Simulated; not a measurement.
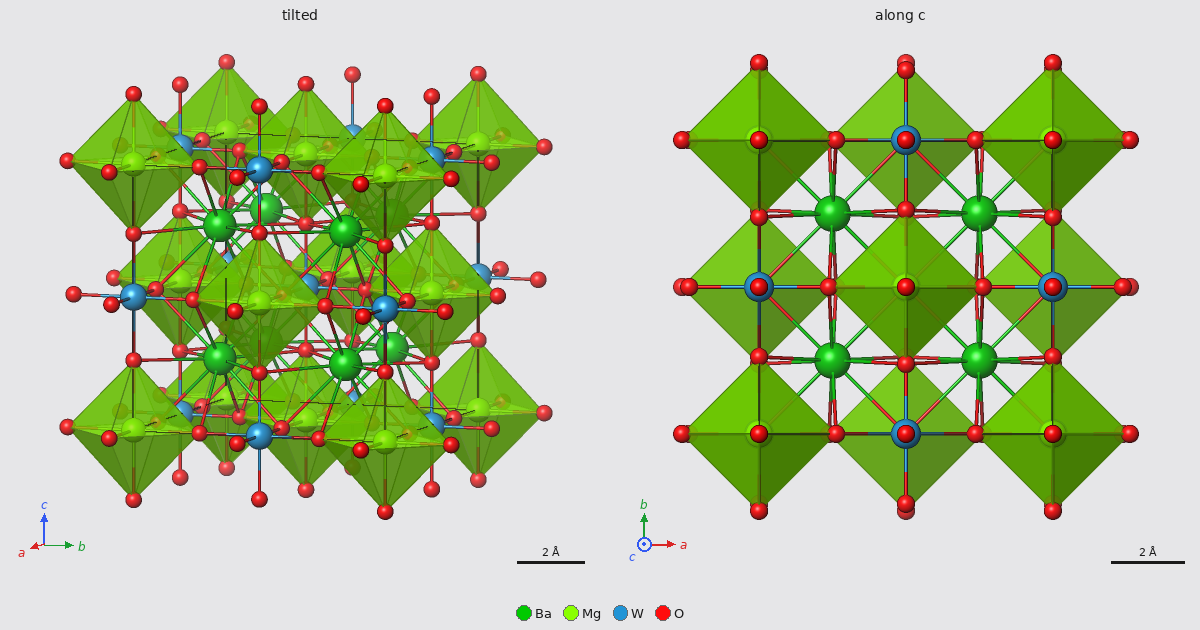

The crystal in a polyhedral representation, seen slightly off an axis and along the c axis. The outline marks the conventional unit cell. Some neighbours outside the box are added.

Ba2MgWO6, double perovskite (elpasolite, K₂NaAlF₆ type), space group Fm-3m (No. 225), a = 8.113 Å, b = 8.113 Å, c = 8.113 Å, α = 90.00°, β = 90.00°, γ = 90.00°. The structure was taken from a structure as deposited in the Crystallography Open Database. Earlier steps of the study, as a rule a relaxation of our own, may have changed the cell and positions, so they can lie some per cent off the listed ones. A calculation with the program used it as input.

This one geometry was computed with an electronic-structure code (DFT, plane waves, PAW) at five levels of theory: r2SCAN, HSE06, PBE0, PBE and PBE with spin-orbit coupling. It was relaxed beforehand with r2SCAN.

Which level gives the highest pressure at this volume, and what does that say about its equilibrium volume?

Highest: PBE (3.7 GPa) and PBE with spin-orbit coupling (3.6 GPa), which points to the largest equilibrium volume. Lowest, with the smallest volume: HSE06 (-1.6 GPa) and PBE0 (-1.6 GPa). Levels within 0.5 GPa of each other can't be told apart.

How does the band gap change with the level of theory?

PBE with spin-orbit coupling: a gap of 2.96 eV, indirect; PBE: a gap of 2.99 eV, indirect; r2SCAN: a gap of 3.33 eV, indirect; HSE06: a gap of 4.34 eV, indirect; PBE0: a gap of 5.10 eV, indirect.

Collect the results in a table.

| level | cutoff (eV) | k-mesh of the run's cell | gap (eV) | pressure (GPa) |
| --- | --- | --- | --- | --- |
| r2SCAN | 500 | 6×6×6 | 3.33 | 0.0 |
| HSE06 | 420 | 4×4×4 | 4.34 | -1.6 |
| PBE0 | 420 | 4×4×4 | 5.10 | -1.6 |
| PBE | 420 | 6×6×6 | 2.99 | 3.7 |
| PBE with spin-orbit coupling | 420 | 6×6×6 | 2.96 | 3.6 |

Gaps are taken on the k-mesh or band path of each run.

Cost: 5 timed runs behind this (inputs of 10 atoms) took 5.9 to 79 s of wall time each (median 14 s), on 2 threads of AMD EPYC 7R13 (Zen 3), plus one NVIDIA H100 GPU for 3 of the runs. Among them: PBE band structure, 5.9 s on 2 threads; r2SCAN single point, 6.6 s on 2 threads; HSE06 single point, 75 s on one NVIDIA H100 GPU, with 2 threads; PBE0 single point, 79 s on one NVIDIA H100 GPU, with 2 threads. The times give a sense of scale, and aren't a controlled comparison. The hosts were shared, so the times are rough. The program was a development build.
